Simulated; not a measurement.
GaSb: several calculations on one system

**1. Relaxation**

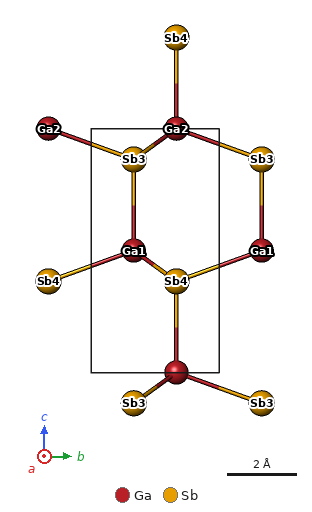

A crystal of GaSb (set up in P6_3mc), before the relaxation. The picture is a ball-and-stick view of the cell of the calculation, seen along the a axis.

Level of theory: DFT PBE, scalar-relativistic, plane waves, PAW.

Input
```yaml
crystal:
  lattice:
    - [4.3205190237, 0.0, 0.0]
    - [-2.1602595118, 3.741679232, 0.0]
    - [0.0, 0.0, 7.13296547]
  atoms:
    - { symbol: Ga, position: [0.66666667, 0.33333333, 0.50068308] }
    - { symbol: Ga, position: [0.33333333, 0.66666667, 0.00068308] }
    - { symbol: Sb, position: [0.66666667, 0.33333333, 0.87421692] }
    - { symbol: Sb, position: [0.33333333, 0.66666667, 0.37421692] }
basis:
  ecutwfc: 420
kpoints:
  mp_grid: { grid: [12, 12, 6] }
hamiltonian:
  xc: pbe
scf:
  occupations: { method: gaussian, width: 0.1 }
output:
  forces: true
  stress: true
  eigenvalues: true
relax:
  adjacent_minimum: "off"
  f_tol: 0.005
  max_steps: 80
  cell: { stress_tol: 0.05 }
```

Run as
```bash
dft run input.yaml --threads 1 --pin off --max-ram 2560MiB --backend cpu --events-out ev --progress --plain --runs-dir out
```

Question: Where does the relaxation end?

Answer: No atom moves by more than 0.005 Å relative to the cell. Cell: a = b 4.321 → 4.380 Å (+1.4 %), c 7.133 → 7.216 Å (+1.2 %). Volume +4.0 %. Some distances before and after: Ga1–Sb3 2.664 → 2.700 Å, Ga1–Sb4 2.653 → 2.687 Å. The space group stays P6_3mc (No. 186). Over 3 accepted moves (4 points after the start) the energy falls by 6.5 meV per atom. Largest force component: 0.01 eV/Å at the start, 0.0011 eV/Å at the end. Pressure: 1.89 GPa at the start and 0.00 GPa at the end. The SCF was repeated once at an unchanged geometry on a basis and grid sized afresh for the cell, which shifted the energy by 0.2 meV per atom at most. The run took 3.2 min on 1 thread of Intel(R) Xeon(R) Processor @ 2.70GHz (shared host), peak memory 0.55 GiB.

Step by step:

| step | E − E(0), meV/atom | largest force component, eV/Å | pressure, GPa | volume, Å³/atom | note |
| --- | --- | --- | --- | --- | --- |
| 0 | 0.00 | 0.0103 | 1.89 | 28.828 |  |
| 1 | -5.27 | 0.0162 | -0.63 | 30.416 |  |
| 2 | -6.26 | 0.0038 | -0.05 | 30.003 |  |
| 3 | -6.27 | 0.0011 | 0.00 | 29.970 |  |
| 4 | -6.50 | 0.0011 | 0.00 | 29.970 | same geometry, new basis |

After the run, drawn alike:

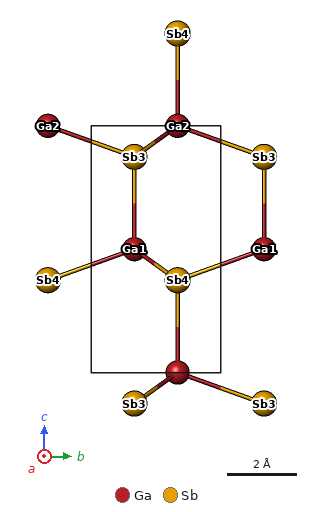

**2. Relaxation**

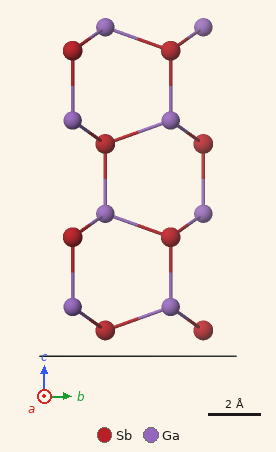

A slab of composition GaSb (cut from the P6_3mc phase), before the relaxation. Style: ball-and-stick. Shown: the 2 × 2 repeat of the cell, outlined in the plane, without the vacuum, along the a axis.

Case: (0 0 1) slab, atoms relaxed. The slab is the (0 0 1) face of GaSb.

Theory: DFT PBE, scalar-relativistic, plane waves, PAW.

Input
```yaml
crystal:
  lattice:
    - [4.379802126, 0.0, 0.0]
    - [-2.189901063, 3.7930199047, 0.0]
    - [0.0, 0.0, 26.7321592802]
  atoms:
    - { symbol: Sb, position: [0.3333333333, 0.6666666667, 0.2805609499] }
    - { symbol: Ga, position: [0.6666666667, 0.3333333333, 0.3145220442] }
    - { symbol: Sb, position: [0.6666666667, 0.3333333333, 0.4155332852] }
    - { symbol: Ga, position: [0.3333333333, 0.6666666667, 0.4494943795] }
    - { symbol: Sb, position: [0.3333333333, 0.6666666667, 0.5505056205] }
    - { symbol: Ga, position: [0.6666666667, 0.3333333333, 0.5844667148] }
    - { symbol: Sb, position: [0.6666666667, 0.3333333333, 0.6854779558] }
    - { symbol: Ga, position: [0.3333333333, 0.6666666667, 0.7194390501] }
basis:
  ecutwfc: 420
kpoints:
  mp_grid: { grid: [9, 9, 1] }
hamiltonian:
  xc: pbe
scf:
  occupations: { method: gaussian, width: 0.1 }
output:
  forces: true
  eigenvalues: true
  write_density: true
  write_potential: true
  elf: true
  volumetric_format: npy
relax:
  adjacent_minimum: "off"
  f_tol: 0.02
  max_steps: 60
efield:
  axis: 3
  dipole_correction: true
  ramp_width: 0.04
```

Launched with:
```bash
dft run input.yaml --threads 1 --pin off --max-ram 2560MiB --backend cpu --events-out ev --progress --plain --runs-dir out
```

Where does the relaxation end?

The atom that moves furthest relative to the layer's centre is Sb7 (0.090 Å along the normal (+c)). Largest moves by element: Sb 0.090 Å, Ga 0.041 Å. The lattice vectors keep their values. Some distances before and after: Ga6–Sb7 2.700 → 2.793 Å, Ga2–Sb3 2.700 → 2.759 Å, Ga4–Sb5 2.700 → 2.733 Å, Sb7–Ga8 2.687 → 2.655 Å. Bond angles that change, for instance: Ga6–Sb7–Ga8 109.7° → 107.7°. The energy falls by 31.3 meV per cell of the calculation in 3 geometry steps. The largest force component goes from 0.48 to 0.0083 eV/Å. The run took 4.3 min on 1 thread of Intel(R) Xeon(R) Processor @ 2.70GHz (shared host), peak memory 0.75 GiB.

Step by step:

```
step  E − E(0), meV/atom  largest force component, eV/Å
   0                0.00                         0.4804
   1               -3.01                         0.1479
   2               -3.89                         0.0294
   3               -3.91                         0.0083
```

After the run, drawn alike:

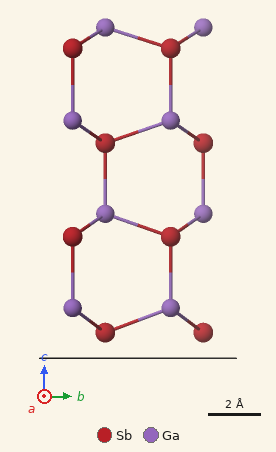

**3. A change**

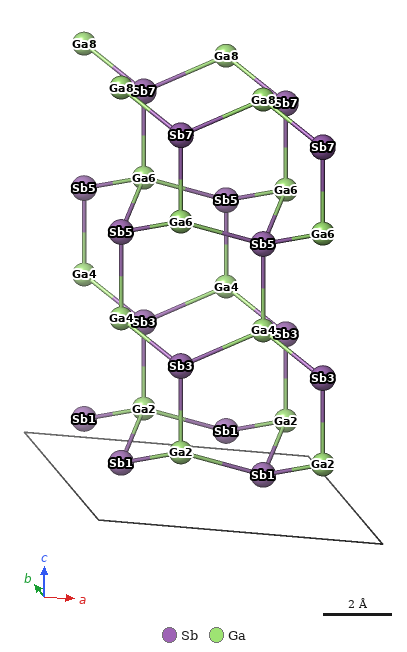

The starting point is a (0 0 1) slab of GaSb as cut from the relaxed bulk. A ball-and-stick model of the 2 × 2 repeat of the cell, outlined in the plane, without the vacuum, seen from a free direction.

Level of theory: DFT PBE, scalar-relativistic, plane waves, PAW. Set-up: plane-wave cutoff 420 eV; occupations gaussian; smearing width 0.1 eV; no spin polarisation. The k-mesh is chosen for each cell (9×9×5, 9×9×1).

The variant: The atoms of the slab are relaxed at the bulk's in-plane cell.

What does the calculation give for the changed structure?

The surface energy (mean of the two faces) falls from 0.82 to 0.80 J/m². The top spacing, between the Ga and Sb planes, goes from 0.91 to 0.81 Å (−10.8 %), the bottom one (Sb to Ga) from 0.91 to 0.95 Å (+4.7 %). The lattice vectors keep their values. The atom that moves furthest relative to the layer's centre is Sb7 (0.090 Å along the normal (+c)). Largest moves by element: Sb 0.090 Å, Ga 0.041 Å. Some distances before and after: Ga–Sb 2.700 → 2.733 to 2.793 Å, Ga–Sb 2.687 → 2.655 to 2.701 Å.

The changed structure in the same view:

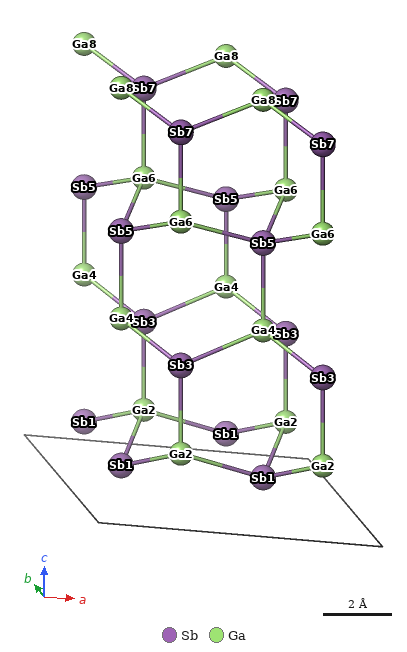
